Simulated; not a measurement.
Input file:

```
crystal:
  lattice:
    - [-4.2062756311, 7.2854831037, -6.905050051]
    - [8.4125512622, 0.0, -6.905050051]
    - [-4.2062756311, -7.2854831037, -6.905050051]
  atoms:
    - { symbol: In, position: [0.9999438536, 0.1666105203, 0.333277187] }
    - { symbol: In, position: [0.6666105203, 0.333277187, 0.4999438536] }
    - { symbol: In, position: [0.333277187, 0.9999438536, 0.1666105203] }
    - { symbol: In, position: [0.1666105203, 0.833277187, 0.4999438536] }
    - { symbol: In, position: [0.833277187, 0.4999438536, 0.1666105203] }
    - { symbol: In, position: [0.4999438536, 0.6666105203, 0.333277187] }
    - { symbol: In, position: [0.1666105203, 0.333277187, 0.9999438536] }
    - { symbol: In, position: [0.833277187, 0.9999438536, 0.6666105203] }
    - { symbol: In, position: [0.4999438536, 0.1666105203, 0.833277187] }
    - { symbol: In, position: [0.9999438536, 0.6666105203, 0.833277187] }
    - { symbol: In, position: [0.6666105203, 0.833277187, 0.9999438536] }
    - { symbol: In, position: [0.333277187, 0.4999438536, 0.6666105203] }
    - { symbol: In, position: [0.333277187, 0.1666105203, 0.4999438536] }
    - { symbol: In, position: [0.9999438536, 0.333277187, 0.6666105203] }
    - { symbol: In, position: [0.6666105203, 0.9999438536, 0.333277187] }
    - { symbol: In, position: [0.4999438536, 0.833277187, 0.6666105203] }
    - { symbol: In, position: [0.1666105203, 0.4999438536, 0.333277187] }
    - { symbol: In, position: [0.833277187, 0.6666105203, 0.4999438536] }
    - { symbol: In, position: [0.4999438536, 0.333277187, 0.1666105203] }
    - { symbol: In, position: [0.1666105203, 0.9999438536, 0.833277187] }
    - { symbol: In, position: [0.833277187, 0.1666105203, 0.9999438536] }
    - { symbol: In, position: [0.333277187, 0.6666105203, 0.9999438536] }
    - { symbol: In, position: [0.9999438536, 0.833277187, 0.1666105203] }
    - { symbol: In, position: [0.6666105203, 0.4999438536, 0.833277187] }
    - { symbol: P, position: [0.875055813, 0.0417224797, 0.2083891464] }
    - { symbol: P, position: [0.5417224797, 0.2083891464, 0.375055813] }
    - { symbol: P, position: [0.2083891464, 0.875055813, 0.0417224797] }
    - { symbol: P, position: [0.0417224797, 0.7083891464, 0.375055813] }
    - { symbol: P, position: [0.7083891464, 0.375055813, 0.0417224797] }
    - { symbol: P, position: [0.375055813, 0.5417224797, 0.2083891464] }
    - { symbol: P, position: [0.0417224797, 0.2083891464, 0.875055813] }
    - { symbol: P, position: [0.7083891464, 0.875055813, 0.5417224797] }
    - { symbol: P, position: [0.375055813, 0.0417224797, 0.7083891464] }
    - { symbol: P, position: [0.875055813, 0.5417224797, 0.7083891464] }
    - { symbol: P, position: [0.5417224797, 0.7083891464, 0.875055813] }
    - { symbol: P, position: [0.2083891464, 0.375055813, 0.5417224797] }
    - { symbol: P, position: [0.2083891464, 0.0417224797, 0.375055813] }
    - { symbol: P, position: [0.875055813, 0.2083891464, 0.5417224797] }
    - { symbol: P, position: [0.5417224797, 0.875055813, 0.2083891464] }
    - { symbol: P, position: [0.375055813, 0.7083891464, 0.5417224797] }
    - { symbol: P, position: [0.0417224797, 0.375055813, 0.2083891464] }
    - { symbol: P, position: [0.7083891464, 0.5417224797, 0.375055813] }
    - { symbol: P, position: [0.375055813, 0.2083891464, 0.0417224797] }
    - { symbol: P, position: [0.0417224797, 0.875055813, 0.7083891464] }
    - { symbol: P, position: [0.7083891464, 0.0417224797, 0.875055813] }
    - { symbol: P, position: [0.2083891464, 0.5417224797, 0.875055813] }
    - { symbol: P, position: [0.875055813, 0.7083891464, 0.0417224797] }
    - { symbol: P, position: [0.5417224797, 0.375055813, 0.7083891464] }
basis:
  ecutwfc: 420
  xc_grid: 2
kpoints:
  mp_grid: { grid: [2, 2, 2], shift: [0.0, 0.0, 0.0] }
hamiltonian:
  xc: pbe
scf:
  occupations: { method: gaussian, width: 0.01 }
output:
  forces: true
  stress: true
  eigenvalues: true
  write_density: true
  write_potential: true
  elf: true
  volumetric_format: npy
```

Command:

```sh
dft run input.yaml --threads 4 --pin off --max-ram 10240MiB --backend cpu --events-out ev --progress --plain --runs-dir out
```

Space group P6₃mc; a cell that goes back to a database of computed crystals (as listed there, or changed since), not necessarily the ambient phase.

The calculation used DFT PBE, scalar-relativistic, plane waves, PAW.

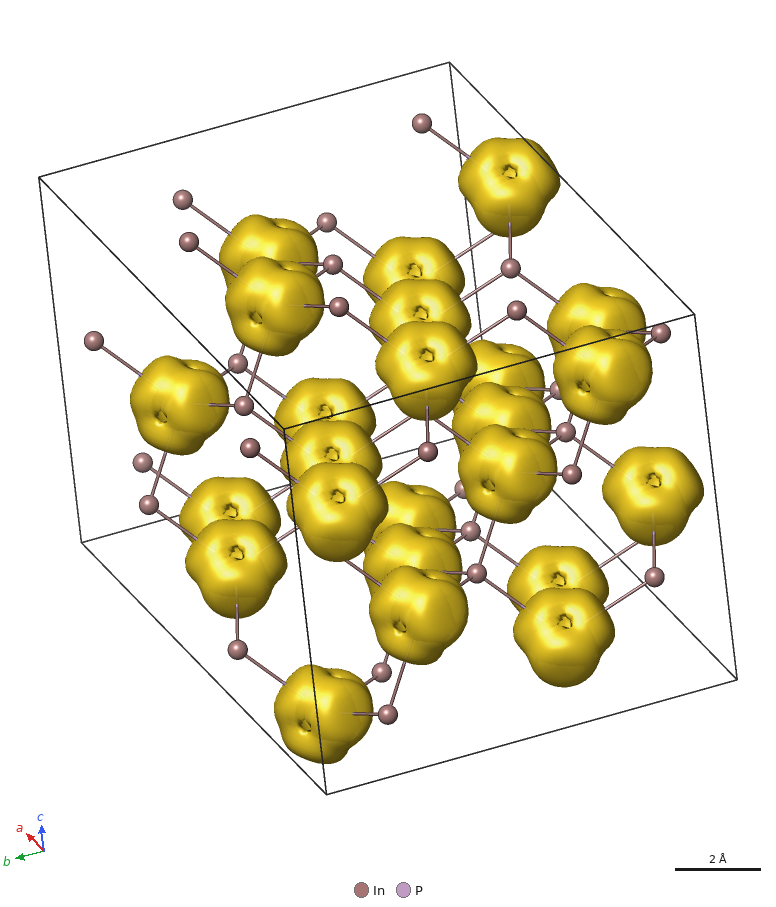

InP. Isosurface of the electron localisation function at 0.75 (yellow), seen at an oblique angle. Only the valence region is drawn (cores and ρ < 0.01 e/Å³ removed). Sticks mark near contacts.

In a PAW calculation such maps are meaningful between the atoms, not at the nuclei.

Describe the localisation domains.

Answer. The ELF exceeds this value in 24 regions wrapped around P (the valence shell of each), counted in one cell of 48 atoms. Any copies at cell faces, edges or corners count once. Along the contacts the grid gives the following. In–P (2.58 Å): the ELF peaks at about 0.90 in the valence shell of P, 0.9 Å from its nucleus, and is about 0.55 at the midpoint.

Does the calculation make it a metal, or give it a gap?

Answer. It is gapped, with a Kohn–Sham gap of 0.50 eV at the computed k-points, an upper bound to the gap of this method.

A run of the PBE single point behind this (48 atoms in its input) needed 45 s (wall time) on 4 threads of Arm Neoverse V2, with a peak memory of 6 GiB. The host was shared, so the time is rough. The program was a development build.
